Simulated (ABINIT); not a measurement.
**Phonon calculation of Ta (part 2 of 2)**

Ta (P6₃/mmc, 2 atoms in the cell); Kohn-Sham DFT of a periodic cell, LDA, PseudoDojo NC SR LDA v0.4.1 standard, no spin polarisation (ABINIT 10.8.3); cutoff 789.13 eV, 12×12×6 k-mesh, cold smearing of 0.1 eV. The structure derives from a Materials Project entry.

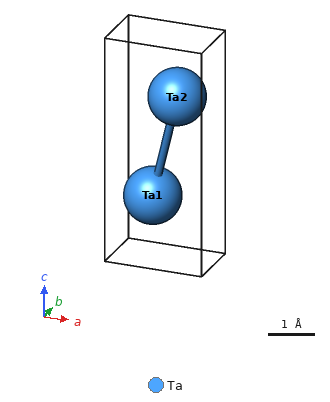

**Figure 1.** The input geometry (ball-and-stick view of the cell of the calculation, seen slightly off an axis; atoms are numbered from 1 in the order of the input). An atom can appear more than once, as a periodic image.

## Output, continued
```
 cartesian forces (eV/Angstrom) at end:
    1     -0.00000000000000     0.00000000000000    -0.00000000000000
    2      0.00000000000000    -0.00000000000000    -0.00000000000000
 frms,max,avg= 3.0661571E-25 5.2461036E-25   0.000E+00  0.000E+00  0.000E+00 e/A
 length scales=  1.889726125908  1.889726125908  1.889726125908 bohr
              =  1.000000000000  1.000000000000  1.000000000000 angstroms
 Fermi (or HOMO) energy (hartree) =   0.51662   Average Vxc (hartree)=  -0.49607
 Eigenvalues (hartree) for nkpt=  76  k points:
 kpt#   1, nband= 21, wtk=  0.00116, kpt=  0.0000  0.0000  0.0000 (reduced coord)
  -1.96201   -1.95900   -0.75152   -0.71330   -0.70896   -0.70896   -0.70513   -0.70513
   0.20830    0.32885    0.49285    0.52516    0.53691    0.53691    0.55978    0.55978
   0.62998    0.62998    0.71773    0.71773    0.86765
      occupation numbers for kpt#   1
   2.00000    2.00000    2.00000    2.00000    2.00000    2.00000    2.00000    2.00000
   2.00000    2.00000    2.00000    0.00213    0.00000    0.00000    0.00000    0.00000
   0.00000    0.00000    0.00000    0.00000    0.00000
 prteigrs : prtvol=0 or 1, do not print more k-points.

--- !EnergyTerms
iteration_state     : {dtset: 1, }
comment             : Components of total free energy in Hartree
kinetic             :  3.44591692854909E+01
hartree             :  1.45483105292569E+01
xc                  : -2.94283514839527E+01
Ewald energy        : -9.92289091081424E+01
psp_core            :  4.74501013359249E+00
local_psp           : -6.43606876690747E+01
non_local_psp       :  8.95978142129632E+00
internal            : -1.30305676891533E+02
'-kT*entropy'       : -1.64845545259189E-05
total_energy        : -1.30305693376088E+02
total_energy_eV     : -3.54579855250709E+03
band_energy         : -1.23297293801530E+01
...

 Cartesian components of stress tensor (hartree/bohr^3)
  sigma(1 1)=  5.67580524E-05  sigma(3 2)=  0.00000000E+00
  sigma(2 2)=  5.67581015E-05  sigma(3 1)=  0.00000000E+00
  sigma(3 3)= -4.00702002E-05  sigma(2 1)=  0.00000000E+00

-Cartesian components of stress tensor (GPa)         [Pressure= -7.2028E-01 GPa]
- sigma(1 1)=  1.66987955E+00  sigma(3 2)=  0.00000000E+00
- sigma(2 2)=  1.66988100E+00  sigma(3 1)=  0.00000000E+00
- sigma(3 3)= -1.17890599E+00  sigma(2 1)=  0.00000000E+00

================================================================================
== DATASET  2 ==================================================================

--- !DatasetInfo
iteration_state: {dtset: 2, }
dimensions: {natom: 2, nkpt: 436, mband: 21, nsppol: 1, nspinor: 1, nspden: 1, mpw: 1799, }
cutoff_energies: {ecut:  29.0, pawecutdg:  -1.0, }
electrons: {nelect:   2.60000000E+01, charge:   0.00000000E+00, occopt:   4.00000000E+00, tsmear:   3.67493222E-03, }
meta: {optdriver: 1, rfphon: 1, }
...

 mkfilename : getwfk/=0, take file _WFK from output of DATASET   1.

 Exchange-correlation functional for the present dataset will be:
  LDA: Perdew-Wang 92 LSD fit to Ceperley-Alder data - ixc=7
  J.P.Perdew and Y.Wang, PRB 45, 13244 (1992)

 Real(R)+Recip(G) space primitive vectors, cartesian coordinates (Bohr,Bohr^-1):
 R(1)=  5.3638156  0.0000000  0.0000000  G(1)=  0.1864344  0.1076380  0.0000000
 R(2)= -2.6819078  4.6452006  0.0000000  G(2)=  0.0000000  0.2152760  0.0000000
 R(3)=  0.0000000  0.0000000  9.5236450  G(3)=  0.0000000  0.0000000  0.1050018
 Unit cell volume ucvol=  2.3729113E+02 bohr^3
 Angles (23,13,12)=  9.00000000E+01  9.00000000E+01  1.20000000E+02 degrees
 setup1 : take into account q-point for computing boxcut.

 getcut: wavevector=  0.0000  0.0000  0.0000  ngfft=  27  27  48
         ecut(hartree)=     29.000   => boxcut(ratio)=   2.00154
--------------------------------------------------------------------------------

 ==>  initialize data related to q vector <==

 The list of irreducible perturbations for this q vector is:
    1)    idir= 1    ipert=   1
    2)    idir= 3    ipert=   1

================================================================================

 The perturbation idir=   2  ipert=   1 is
 symmetric of a previously calculated perturbation.
 So, its SCF calculation is not needed.

 The perturbation idir=   1  ipert=   2 is
 symmetric of a previously calculated perturbation.
 So, its SCF calculation is not needed.

 The perturbation idir=   2  ipert=   2 is
 symmetric of a previously calculated perturbation.
 So, its SCF calculation is not needed.

 The perturbation idir=   3  ipert=   2 is
 symmetric of a previously calculated perturbation.
 So, its SCF calculation is not needed.

--------------------------------------------------------------------------------
 Perturbation wavevector (in red.coord.)   0.000000  0.000000  0.000000
 Perturbation : displacement of atom   1   along direction   1
 Found     2 symmetries that leave the perturbation invariant.
 symkpt : the number of k-points, thanks to the symmetries,
 is reduced to   296 .

--------------------------------------------------------------------------------

--------------------------------------------------------------------------------

 dfpt_looppert : total number of electrons, from k and k+q
  fully or partially occupied states are    2.600000E+01 and    2.600000E+01.
 Initialisation of the first-order wave-functions :
  ireadwf=   0

--- !BeginCycle
iteration_state: {dtset: 2, }
solver: {iscf: 7, nstep: 80, nline: 4, wfoptalg: 0, }
tolerances: {tolvrs: 1.00E-08, }
...

     iter   2DEtotal(Ha)        deltaE(Ha) residm    vres2
-ETOT  1  0.35624067962394     -1.186E+03 1.686E+00 1.422E+02
 ETOT  2  0.14216298338792     -2.141E-01 1.509E+00 5.938E+00
 ETOT  3  0.13707897853905     -5.084E-03 4.614E-01 1.056E-01
 ETOT  4  0.13701063066114     -6.835E-05 3.087E-01 4.060E-04
 ETOT  5  0.13701079555116      1.649E-07 1.402E-01 1.401E-03
 ETOT  6  0.13701052154519     -2.740E-07 2.180E-01 2.333E-04
 ETOT  7  0.13701046644368     -5.510E-08 1.091E-01 7.159E-08
 ETOT  8  0.13701046640412     -3.956E-11 1.615E-01 1.422E-10

 At SCF step    8       vres2   =  1.42E-10 < tolvrs=  1.00E-08 =>converged.
================================================================================

 ----iterations are completed or convergence reached----

 Mean square residual over all n,k,spin=   28.733E-06; max=  16.152E-02

 2DEtotal=    0.1370104664E+00 Ha. Also 2DEtotal=    0.372824472107E+01 eV
    (2DErelax=   -1.1862327270E+03 Ha. 2DEnonrelax=    1.1863697375E+03 Ha)
    (  non-var. 2DEtotal :    1.3701056296E-01 Ha)

--------------------------------------------------------------------------------
 Perturbation wavevector (in red.coord.)   0.000000  0.000000  0.000000
 Perturbation : displacement of atom   1   along direction   3
 Found     6 symmetries that leave the perturbation invariant.
 symkpt : the number of k-points, thanks to the symmetries,
 is reduced to   100 .

--------------------------------------------------------------------------------

--------------------------------------------------------------------------------

 dfpt_looppert : total number of electrons, from k and k+q
  fully or partially occupied states are    2.600000E+01 and    2.600000E+01.
 Initialisation of the first-order wave-functions :
  ireadwf=   0

--- !BeginCycle
iteration_state: {dtset: 2, }
solver: {iscf: 7, nstep: 80, nline: 4, wfoptalg: 0, }
tolerances: {tolvrs: 1.00E-08, }
...

     iter   2DEtotal(Ha)        deltaE(Ha) residm    vres2
-ETOT  1   22.986424739118     -4.575E+03 5.231E+00 5.417E+04
 ETOT  2   13.385177551454     -9.601E+00 1.865E+01 7.228E+03
 ETOT  3   11.932813059454     -1.452E+00 5.008E-01 8.310E+00
 ETOT  4   11.929966427561     -2.847E-03 2.588E+00 1.027E-01
 ETOT  5   11.929973014527      6.587E-06 5.312E-02 2.026E-01
 ETOT  6   11.929927074509     -4.594E-05 3.414E-01 4.971E-03
 ETOT  7   11.929925910369     -1.164E-06 6.016E-03 1.658E-06
 ETOT  8   11.929925909364     -1.005E-09 4.691E-02 7.668E-08
 ETOT  9   11.929925909371      7.276E-12 6.288E-04 1.889E-10

 At SCF step    9       vres2   =  1.89E-10 < tolvrs=  1.00E-08 =>converged.
================================================================================

 ----iterations are completed or convergence reached----

 Mean square residual over all n,k,spin=   33.123E-08; max=  62.876E-05

 2DEtotal=    0.1192992591E+02 Ha. Also 2DEtotal=    0.324629821806E+03 eV
    (2DErelax=   -4.5858298569E+03 Ha. 2DEnonrelax=    4.5977597828E+03 Ha)
    (  non-var. 2DEtotal :    1.1929920144E+01 Ha)

================================================================================

 ---- first-order wavefunction calculations are completed ----

 ==> Compute Derivative Database <==

  Dynamical matrix, in cartesian coordinates,
   if specified in the inputs, asr has been imposed
     j1       j2             matrix element
  dir pert dir pert     real part    imaginary part

   1    1   1    1         0.0047556436        -0.0000000000
   1    1   1    2        -0.0047556436         0.0000000000

   2    1   2    1         0.0047556424        -0.0000000000
   2    1   2    2        -0.0047556424         0.0000000000

   3    1   3    1         0.1315433305        -0.0000000000
   3    1   3    2        -0.1315433305         0.0000000000

   1    2   1    1        -0.0047556436        -0.0000000000
   1    2   1    2         0.0047556436         0.0000000000

   2    2   2    1        -0.0047556424        -0.0000000000
   2    2   2    2         0.0047556424         0.0000000000

   3    2   3    1        -0.1315433305        -0.0000000000
   3    2   3    2         0.1315433305         0.0000000000

  Phonon wavevector (reduced coordinates) :  0.00000  0.00000  0.00000
 Phonon energies in Hartree :
   0.000000E+00  0.000000E+00  0.000000E+00  1.698098E-04  1.698098E-04
   8.930846E-04
 Phonon frequencies in cm-1    :
   0.000000E+00  0.000000E+00  0.000000E+00  3.726894E+01  3.726895E+01
   1.960094E+02

== END DATASET(S) ==============================================================
================================================================================

 -outvars: echo values of variables after computation  --------
            acell      1.8897261259E+00  1.8897261259E+00  1.8897261259E+00 Bohr
           etotal1    -1.3030569338E+02
           etotal2     1.1929925909E+01
            fcart1    -1.6064058401E-27  1.0202047299E-26 -0.0000000000E+00
                       1.6064058401E-27 -1.0202047299E-26 -0.0000000000E+00
            fcart2     0.0000000000E+00  0.0000000000E+00  0.0000000000E+00
                       0.0000000000E+00  0.0000000000E+00  0.0000000000E+00
            rprim      2.8384089800E+00  0.0000000000E+00  0.0000000000E+00
                      -1.4192044900E+00  2.4581342800E+00  0.0000000000E+00
                       0.0000000000E+00  0.0000000000E+00  5.0396959100E+00
           strten1     5.6758052393E-05  5.6758101502E-05 -4.0070200222E-05
                       0.0000000000E+00  0.0000000000E+00  0.0000000000E+00
           strten2     0.0000000000E+00  0.0000000000E+00  0.0000000000E+00
                       0.0000000000E+00  0.0000000000E+00  0.0000000000E+00
           xangst     -1.3354135165E-17  1.6387561867E+00  1.2599239775E+00
                       1.4192044900E+00  8.1937809333E-01  3.7797719325E+00
             xred      3.3333333333E-01  6.6666666667E-01  2.5000000000E-01
                       6.6666666667E-01  3.3333333333E-01  7.5000000000E-01
 Calculation completed.
```

The run was set up as follows.

## Input file
```
ndtset 2

pp_dirpath "./"
pseudos "Ta.upf"

acell 3*1.0 Angstrom
rprim
     2.8384089800     0.0000000000     0.0000000000
    -1.4192044900     2.4581342800     0.0000000000
     0.0000000000     0.0000000000     5.0396959100
ntypat 1
znucl 73
natom 2
typat 1 1
chkprim 0
chksymtnons 0
tolsym 1.0e-6
xred
            1/3            2/3            1/4
            2/3            1/3            3/4

ecut 29.0
ecutsm 0.5

ngkpt 12 12 6
nshiftk 1
shiftk 0.0 0.0 0.0

ixc 7

nband 21
occopt 4
tsmear 0.1 eV

nstep 80

prteig 0
prtebands 0
prtwf 0
prtden 0
prtpot 0

kptopt1 1
tolvrs1 1.0e-15
prtwf1 1
tolwfr1 1.0e-14
nbdbuf1 4
nline1 6

rfphon2 1
rfatpol2 1 2
rfdir2 1 1 1
getwfk2 1
kptopt2 2
nqpt2 1
qpt2 0.0 0.0 0.0
tolvrs2 1.0e-8
```

## File mrgddb.in
```
merged_DDB
Ta
2
runo_DS1_DDB
runo_DS2_DDB
```

## File anaddb.abi
```
ddb_filepath "merged_DDB"
output_file "anaddb.abo"
outdata_prefix "ana"
asr 2
chneut 0
dipdip 0
dieflag 0
enunit 0
eivec 1
nph1l 1
qph1l 0.0 0.0 0.0 1.0
```

Run as:
```bash
abinit run.abi > log 2>&1
mrgddb < mrgddb.in > mrgddb.log 2>&1
anaddb anaddb.abi > anaddb.log 2>&1
```

## Key numbers

| quantity | value |
| --- | --- |
| outcome | converged |
| space group (tolerance 0.01 Å) | P6₃/mmc (194) |
| electrons treated | 26 |
| free energy | −3545.7986 eV |
| Fermi energy | 14.058 eV |
| gap on the k-point mesh | none (metallic) |
| pressure | −0.72 GPa |
| largest force (length of the vector) | under 0.001 eV/Å |
| hardware | 1 thread of Arm Neoverse V2, 24 GiB of memory available, shared host |

## Notes

Spin–orbit coupling is left out, which matters for Ta.
